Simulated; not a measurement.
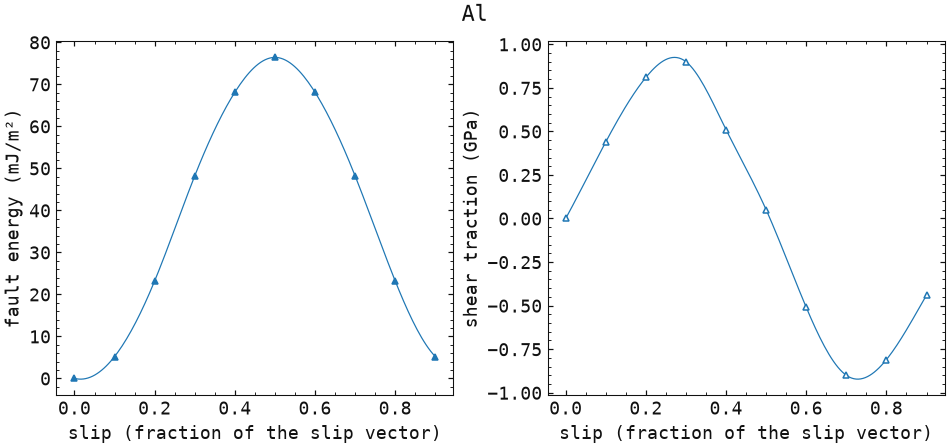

**Figure.** Fault energy and shear traction against slip for Al, space group Im-3m (No. 229).

The points at slip 0.6, 0.7, 0.8 and 0.9 follow from computed ones by symmetry.

The highest fault energy among the points, the barrier to rigid slip along this vector, is 76.4 mJ/m² at slip 0.5; no local minimum, hence no metastable fault, shows among the points. The shear traction goes from 0.00 GPa at slip 0.0 to −0.44 GPa at 0.9, not monotonically, with a high of 0.90 GPa at 0.3 and a low of −0.90 GPa at 0.7. The spacing at cut is 2.27 Å.

How it was computed, with an electronic-structure code: rigid slide of a crystal across a plane by tilting cell vector c, one fault a cell, unrelaxed, by plane-wave density functional theory with PAW datasets, free energies less that of the undisturbed cell; scalar-relativistic. Level: PBEsol, no spin polarisation.

wave cutoff 420 eV; k mesh 22×22×7; occupations Gaussian; smearing width 0.15 eV; k shift (0, 0, 0) (mesh steps); start relaxed; height of the cut 0 (fraction of cell vector c); slip vector (1, 0) (multiples of cell vectors a and b).

The given structure:
```xyz
4
Lattice="-1.6064 1.6064 -1.6064 -1.6064 -1.6064 1.6064 0.0000 6.4258 6.4258" Properties=species:S:1:pos:R:3 pbc="T T T"
Al    0.0000    5.6225    5.6225
Al   -1.6064    0.8032    0.8032
Al    0.0000    2.4097    2.4097
Al   -1.6064    4.0161    4.0161
```

Time and hardware: 6 of the runs behind this (PBEsol single point; inputs of 4 atoms) took 4.6 to 18 s of wall time each (median 15 s), on 2 threads of AMD EPYC 9R45 (Zen 5). Launch command: `dft run input.yaml --threads 2 --pin off --max-ram 5120MiB --backend cpu --events-out ev --progress --plain --runs-dir out`. The hosts were shared with other jobs. The program was a development build.
